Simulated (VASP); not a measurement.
## Run report: MgO, molecular dynamics (part 3 of 7)

Continued. System: MgO (16 atoms in the cell). Method: Kohn-Sham DFT of a periodic cell, LDA, VASP PAW LDA potentials, recommended, no spin polarisation (VASP 6.6.1); cutoff 520 eV, 2×2×2 k-mesh, fermi-dirac of 0.05 eV. The structure derives from an entry of the Crystallography Open Database. It belongs to a series of runs on one base structure; here: dynamics from the last frame of the run before.

Geometry of the input (Å; fractional positions):
```
0.0000  3.8950  3.8950
3.8950  0.0000  3.8950
3.8950  3.8950  0.0000
Mg 0.0059  0.0340  -0.0331
Mg -0.0131  0.0021  0.4972
Mg 0.0001  0.5150  0.0003
Mg 0.0063  0.5017  0.4920
Mg 0.5229  -0.0106  0.0238
Mg 0.5167  -0.0330  0.4926
Mg 0.5116  0.4896  0.0113
Mg 0.4776  0.4921  0.5006
O  0.2497  0.2401  0.2661
O  0.2509  0.2256  0.7673
O  0.2347  0.7700  0.2483
O  0.2432  0.7620  0.7307
O  0.7316  0.2487  0.2609
O  0.7326  0.2791  0.7633
O  0.7723  0.7419  0.2300
O  0.7424  0.7464  0.7568
```

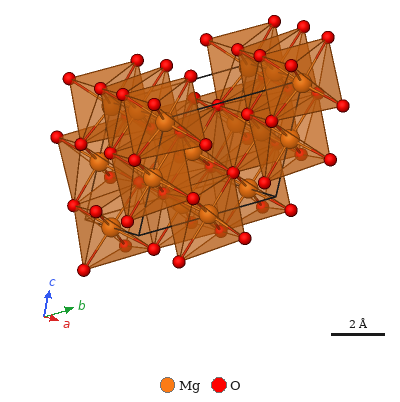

*The input geometry (polyhedral view of the cell of the calculation, set on other vectors, seen slightly off an axis; polyhedra are completed across the faces of the cell). An atom can appear more than once, as a periodic image.*

### Parts of OUTCAR, continued
```
   k-points           NKPTS =      8   k-points in BZ     NKDIM =      8   number of bands    NBANDS=     41
   number of dos      NEDOS =    301   number of ions     NIONS =     16
   total plane-waves  NPLWV =  74088
   dimension x,y,z NGX =    42 NGY =   42 NGZ =   42
   dimension x,y,z NGXF=    84 NGYF=   84 NGZF=   84
   ions per type =               8   8
   NGX,Y,Z   is equivalent  to a cutoff of  12.68, 12.68, 12.68 a.u.
   NGXF,Y,Z  is equivalent  to a cutoff of  25.35, 25.35, 25.35 a.u.
 SYSTEM =  MgO
   PREC   = accura    normal or accurate (medium, high low for compatibility)
   ISTART =      0    job   : 0-new  1-cont  2-samecut
   ICHARG =      2    charge: 1-file 2-atom 10-const
   ISPIN  =      1    spin polarized calculation?
   LNONCOLLINEAR =      F non collinear calculations
   LSORBIT =      F    spin-orbit coupling
   LASPH  =      T    aspherical Exc in radial PAW
   ENCUT  =  520.0 eV  38.22 Ry    6.18 a.u.  10.24 10.24 10.24*2*pi/ulx,y,z
   NELM   =    100;   NELMIN=  4; NELMDL= -5     # of ELM steps
   EDIFF  = 0.1E-04   stopping-criterion for ELM
   LREAL  =      T    real-space projection
   EDIFFG = 0.1E-03   stopping-criterion for IOM
   NSW    =     40    number of steps for IOM
   IBRION =      0    ionic relax: 0-MD 1-quasi-New 2-CG
   NFREE  =      0    steps in history (QN), initial steepest desc. (CG)
   ISIF   =      2    stress and relaxation
   ISYM   =      0    0-nonsym 1-usesym 2-fastsym
   POTIM  = 1.0000    time-step for ionic-motion
   TEBEG  = 1560.0;   TEEND  =1560.0 temperature during run
   PSTRESS=    0.0 pullay stress
   NELECT =      64.0000    total number of electrons
   NUPDOWN=      -1.0000    fix difference up-down
   EMIN   =  10.00;   EMAX   =-10.00  energy-range for DOS
   EFERMI =   0.00;   METHOD = LEGACY
   ISMEAR =    -1;   SIGMA  =   0.05  broadening in eV -4-tet -1-fermi 0-gaus
   EFERMI_NEDOS =   21; number of points for ismear=-14 and -15
   IALGO  =     38    algorithm
   IMIX   =      4    mixing-type and parameters
     AMIX     =   0.40;   BMIX     =  1.00
     AMIX_MAG =   1.60;   BMIX_MAG =  1.00
  volume/ion in A,a.u.               =       7.39        49.85
  Fermi-wavevector in a.u.,A,eV,Ry     =   1.334394  2.521639 24.226628  1.780607
  Thomas-Fermi vector in A             =   2.463179
   LORBIT       =      0    0 simple, 1 ext, 2 COOP (PROOUT), +10 PAW based schemes
   GGA     = CA    functional components
   LHFCALC =     F    Hartree Fock is set to
   AEXX    =    0.0000 exact exchange contribution
   IVDW    =     0    specifies the selected vdW correction
   LEPSILON=     F    determine dielectric tensor
   LRPA    =     F    only Hartree local field effects (RPA)
 molecular dynamics for ions
 non-spin polarized calculation
  energy-cutoff  :      520.00
  volume of cell :      118.18
 maximum number of plane-waves:      3218
 NGX is ok and might be reduce to    42
   NGX = 21   NGY = 21   NGZ = 21

--------------------------------------- Ionic step        1  -------------------------------------------

 number of electron      64.0000001 magnetization

 Free energy of the ion-electron system (eV)
  ---------------------------------------------------
  ext. energy  EPLUGINS =         0.00000000
  ---------------------------------------------------
  free energy    TOTEN  =      -102.08347640 eV

  energy without entropy =     -102.08347640  energy(sigma->0) =     -102.08347640

------------------------ aborting loop because EDIFF is reached ----------------------------------------

  FORCE on cell =-STRESS in cart. coord.  units (eV):
  Direction    XX          YY          ZZ          XY          YZ          ZX
  --------------------------------------------------------------------------------------
  -------------------------------------------------------------------------------------
  Total       41.3802740     40.7213686     41.3318287      0.4084896      0.4847766     -0.3720830
  in kB      560.9854059    552.0527362    560.3286402      5.5378251      6.5720343     -5.0442667
  external PRESSURE =     557.7889274 kB  Pullay stress =       0.0000000 kB

 VOLUME and BASIS-vectors are now :
 -----------------------------------------------------------------------------
  energy-cutoff  :      520.00
  volume of cell :      118.18
      direct lattice vectors                 reciprocal lattice vectors
     0.000000000  3.895000000  3.895000000    -0.128369705  0.128369705  0.128369705
     3.895000000  0.000000000  3.895000000     0.128369705 -0.128369705  0.128369705
     3.895000000  3.895000000  0.000000000     0.128369705  0.128369705 -0.128369705

 POSITION                                       TOTAL-FORCE (eV/Angst)
 -----------------------------------------------------------------------------------
      3.89872      3.78897      0.15548        -0.363083      1.892472     -3.779079
      1.94457      5.78031      3.85201         0.976836     -0.011301      0.442073
      2.00685      0.00149      2.00612        -2.807299      0.663016     -0.768240
      3.87029      1.94088      1.97870         0.394862      0.245433     -0.272286
      3.94620      2.12939      5.89035        -0.610435     -4.310420     -0.734708
      5.68519      3.93122      5.77919         2.152424      0.253279      0.382576
      1.95109      2.03685      3.89983         2.162575     -2.561647     -0.324879
      3.86676      3.81024      3.77730         0.795990      1.409842      0.628962
      1.97199      2.00926      1.90795        -0.162796     -0.941247      0.601785
      3.86720      3.96584      1.85585         0.562621     -0.345796      4.275845
      3.96653      1.88140      3.91335        -1.560709      0.585816     -0.275680
      5.81395      3.79317      3.91526         0.124125      1.238580     -0.796115
      1.98454      3.86542      3.81792        -0.447254      1.125452      0.902713
      4.06030      5.82637      3.94058        -3.356869     -1.090008     -0.644801
      3.78553      3.90421      5.89778         2.121486      1.415209     -0.514107
      5.85480      5.83937      5.79894         0.021779      0.429805      0.877816
 -----------------------------------------------------------------------------------
    total drift:                                0.004253     -0.001515      0.001876

  FREE ENERGIE OF THE ION-ELECTRON SYSTEM (eV)
  ---------------------------------------------------
  free  energy   TOTEN  =      -102.0834764029 eV

  energy  without entropy=     -102.0834764029  energy(sigma->0) =     -102.08347640

  ENERGY OF THE ELECTRON-ION-THERMOSTAT SYSTEM (eV)
  ---------------------------------------------------
% ion-electron   TOTEN  =      -102.083476  see above
  kinetic energy EKIN   =         3.197807
  kin. lattice  EKIN_LAT=         0.000000  (temperature 1546.20 K)
  nose potential ES     =         0.000000
  nose kinetic   EPS    =         0.000000
  ---------------------------------------------------
  total energy   ETOTAL =       -98.885669 eV

--------------------------------------- Ionic step        2  -------------------------------------------

 number of electron      64.0000001 magnetization

------------------------ aborting loop because EDIFF is reached ----------------------------------------

  FORCE on cell =-STRESS in cart. coord.  units (eV):
  Direction    XX          YY          ZZ          XY          YZ          ZX
  --------------------------------------------------------------------------------------
  -------------------------------------------------------------------------------------
  Total       41.5829391     40.3994612     41.2097218      0.4607741      0.6456654     -0.2302297
  in kB      563.7329026    547.6886913    558.6732577      6.2466373      8.7531766     -3.1211854
  external PRESSURE =     556.6982838 kB  Pullay stress =       0.0000000 kB

 VOLUME and BASIS-vectors are now :
 -----------------------------------------------------------------------------
  energy-cutoff  :      520.00
  volume of cell :      118.18
      direct lattice vectors                 reciprocal lattice vectors
     0.000000000  3.895000000  3.895000000    -0.128369705  0.128369705  0.128369705
     3.895000000  0.000000000  3.895000000     0.128369705 -0.128369705  0.128369705
     3.895000000  3.895000000  0.000000000     0.128369705  0.128369705 -0.128369705

 POSITION                                       TOTAL-FORCE (eV/Angst)
 -----------------------------------------------------------------------------------
      3.90955      3.77922      0.15706        -0.633543      1.819307     -3.612642
      1.94509      5.77538      3.85101         1.166357      0.272192      0.422982
      2.00261      0.00356      2.00080        -2.560344      0.720271     -0.648592
      3.87154      1.93645      1.99476         0.300888      0.325087     -0.576958
      3.95584      2.12351      5.87973        -0.802018     -4.025019     -0.498895
      5.69258      3.93893      5.78714         2.077910      0.234974      0.002994
      1.94612      2.03298      3.90445         2.439488     -2.421739     -0.475402
      3.86291      3.80232      3.78410         0.934531      1.478639      0.628776
      1.97279      2.02217      1.90342        -0.027790     -1.070108      0.724993
      3.87764      3.96972      1.86283         0.365404     -0.375998      4.067463
      3.97530      1.86657      3.91310        -1.847860      0.863047     -0.127771
      5.81901      3.78548      3.90458         0.064590      1.345309     -0.416696
      1.97591      3.87952      3.81440        -0.134633      0.599007      1.025813
      4.07010      5.81566      3.94431        -3.692249     -1.041596     -0.667828
      3.78907      3.90932      5.91617         1.992933      1.059169     -0.760134
      5.84138      5.85258      5.79600         0.362518      0.212180      0.909126
 -----------------------------------------------------------------------------------
    total drift:                                0.006181     -0.005279     -0.002771

  FREE ENERGIE OF THE ION-ELECTRON SYSTEM (eV)
  ---------------------------------------------------
  free  energy   TOTEN  =      -102.0664858570 eV

  energy  without entropy=     -102.0664858569  energy(sigma->0) =     -102.06648586

  ENERGY OF THE ELECTRON-ION-THERMOSTAT SYSTEM (eV)
  ---------------------------------------------------
% ion-electron   TOTEN  =      -102.066486  see above
  kinetic energy EKIN   =         3.072687
  kin. lattice  EKIN_LAT=         0.000000  (temperature 1485.70 K)
  nose potential ES     =         0.000000
  nose kinetic   EPS    =         0.000000
  ---------------------------------------------------
  total energy   ETOTAL =       -98.993799 eV

--------------------------------------- Ionic step        3  -------------------------------------------

 number of electron      64.0000002 magnetization

------------------------ aborting loop because EDIFF is reached ----------------------------------------

  FORCE on cell =-STRESS in cart. coord.  units (eV):
  Direction    XX          YY          ZZ          XY          YZ          ZX
  --------------------------------------------------------------------------------------
  -------------------------------------------------------------------------------------
  Total       41.6801044     40.1431538     41.2113582      0.5059929      0.7805166     -0.0863033
  in kB      565.0501550    544.2139756    558.6954426      6.8596611     10.5813324     -1.1699988
  external PRESSURE =     555.9865244 kB  Pullay stress =       0.0000000 kB

 VOLUME and BASIS-vectors are now :
 -----------------------------------------------------------------------------
  energy-cutoff  :      520.00
  volume of cell :      118.18
      direct lattice vectors                 reciprocal lattice vectors
     0.000000000  3.895000000  3.895000000    -0.128369705  0.128369705  0.128369705
     3.895000000  0.000000000  3.895000000     0.128369705 -0.128369705  0.128369705
     3.895000000  3.895000000  0.000000000     0.128369705  0.128369705 -0.128369705

 POSITION                                       TOTAL-FORCE (eV/Angst)
 -----------------------------------------------------------------------------------
      3.91771      3.77029      0.15817        -0.891864      1.712840     -3.340390
      1.94589      5.76666      3.84947         1.312115      0.676132      0.429040
      1.99930      0.00667      1.99837        -2.344623      0.787618     -0.586762
      3.87597      1.93171      2.01239         0.155330      0.424546     -0.917675
      3.96076      2.11699      5.86768        -0.856530     -3.728382     -0.223874
      5.70019      3.94450      5.79477         1.993669      0.193893     -0.366192
      1.94408      2.02970      3.91084         2.576078     -2.325115     -0.681181
      3.85884      3.79747      3.79116         1.042010      1.527249      0.641209
      1.97584      2.03112      1.89518         0.038471     -1.132994      0.885689
      3.88656      3.97229      1.87316         0.172968     -0.408303      3.724628
      3.98027      1.85428      3.91398        -2.032266      1.106975      0.021640
      5.82343      3.78203      3.89192         0.010302      1.352165      0.014475
      1.96272      3.89131      3.81117         0.235429      0.116223      1.141665
      4.07812      5.80432      3.94692        -3.941671     -0.971873     -0.670076
      3.79308      3.91458      5.93504         1.882637      0.704667     -1.025622
      5.83005      5.86681      5.79417         0.644753     -0.036859      0.941265
 -----------------------------------------------------------------------------------
    total drift:                               -0.003191     -0.001218     -0.012162

  FREE ENERGIE OF THE ION-ELECTRON SYSTEM (eV)
  ---------------------------------------------------
  free  energy   TOTEN  =      -102.0380391917 eV

  energy  without entropy=     -102.0380391916  energy(sigma->0) =     -102.03803919

  ENERGY OF THE ELECTRON-ION-THERMOSTAT SYSTEM (eV)
  ---------------------------------------------------
% ion-electron   TOTEN  =      -102.038039  see above
  kinetic energy EKIN   =         2.991404
  kin. lattice  EKIN_LAT=         0.000000  (temperature 1446.40 K)
  nose potential ES     =         0.000000
  nose kinetic   EPS    =         0.000000
  ---------------------------------------------------
  total energy   ETOTAL =       -99.046635 eV

[... ionic steps 4 to 37 ...]

--------------------------------------- Ionic step       38  -------------------------------------------

 number of electron      63.9999998 magnetization

------------------------ aborting loop because EDIFF is reached ----------------------------------------

  FORCE on cell =-STRESS in cart. coord.  units (eV):
  Direction    XX          YY          ZZ          XY          YZ          ZX
  --------------------------------------------------------------------------------------
  -------------------------------------------------------------------------------------
  Total       41.7491919     44.3176942     40.7675056      0.0225969      1.4738439      0.5084406
  in kB      565.9867627    600.8075163    552.6782078      0.3063417     19.9806539      6.8928437
  external PRESSURE =     573.1574956 kB  Pullay stress =       0.0000000 kB

 VOLUME and BASIS-vectors are now :
 -----------------------------------------------------------------------------
  energy-cutoff  :      520.00
  volume of cell :      118.18
      direct lattice vectors                 reciprocal lattice vectors
     0.000000000  3.895000000  3.895000000    -0.128369705  0.128369705  0.128369705
     3.895000000  0.000000000  3.895000000     0.128369705 -0.128369705  0.128369705
     3.895000000  3.895000000  0.000000000     0.128369705  0.128369705 -0.128369705

 POSITION                                       TOTAL-FORCE (eV/Angst)
```

Cost: the LDA dynamics run behind this (16 atoms in its input) took 20 min on one MPI rank of Intel Xeon 6975P-C (Granite Rapids). The command was `mpirun -np 1 vasp_std > vasp.out`. The host was shared with other jobs, which can slow a run.
